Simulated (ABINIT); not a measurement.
Scan of the k-point mesh.
The run: ScGa₃ (Pm-3m, 4 atoms in the cell), by ABINIT 10.8.3, Kohn-Sham DFT of a periodic cell, PBEsol, JTH PAW PBE v2.0; cutoff 462.59 eV, Fermi–Dirac smearing of 0.05 eV.
ΔE is the free energy less its value at the densest setting, 9×9×9.
Dashed lines or grey bands mark the tolerance: 1 meV/atom and 0.1 GPa.
On logarithmic panels, open markers lie below the reference value and filled ones above.
Values: 3×3×3, 4×4×4, 6×6×6 and 9×9×9.

How do the results converge (to 1 meV/atom and 0.1 GPa)?

The free energy at the last setting but one, 6×6×6, is still more than 1 meV/atom from the densest setting's value, so the scan doesn't show it converged. It is off by 57 meV/atom at 3×3×3, 5.8 meV/atom at 4×4×4 and 6.8 meV/atom at 6×6×6 (on both sides of it). The pressure is within 0.1 GPa of the densest setting's value from 6×6×6 on. That rests on a single mesh and may be a chance crossing. It is −3.7 GPa at 3×3×3, −1.6 GPa at 4×4×4 and −2.7 GPa at 9×9×9. The system is metallic at this level, and the Fermi surface makes the k-point sum converge slowly and unevenly.

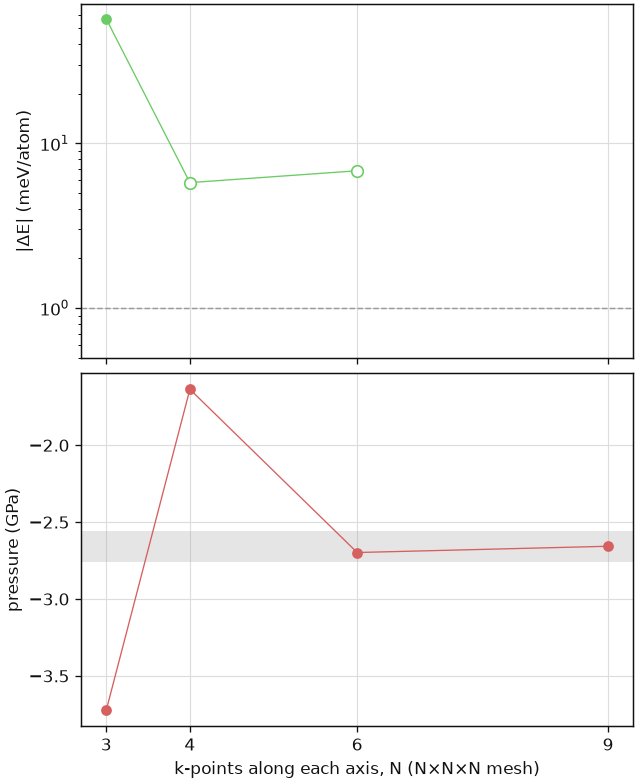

Cost: 4 timed runs behind this (PBEsol single point; inputs of 4 atoms) needed 17 to 71 s of wall time each, on one thread of Arm Neoverse V2. Launch command: `abinit run.abi > log 2>&1`. The hosts were shared with other jobs, which can slow a run.
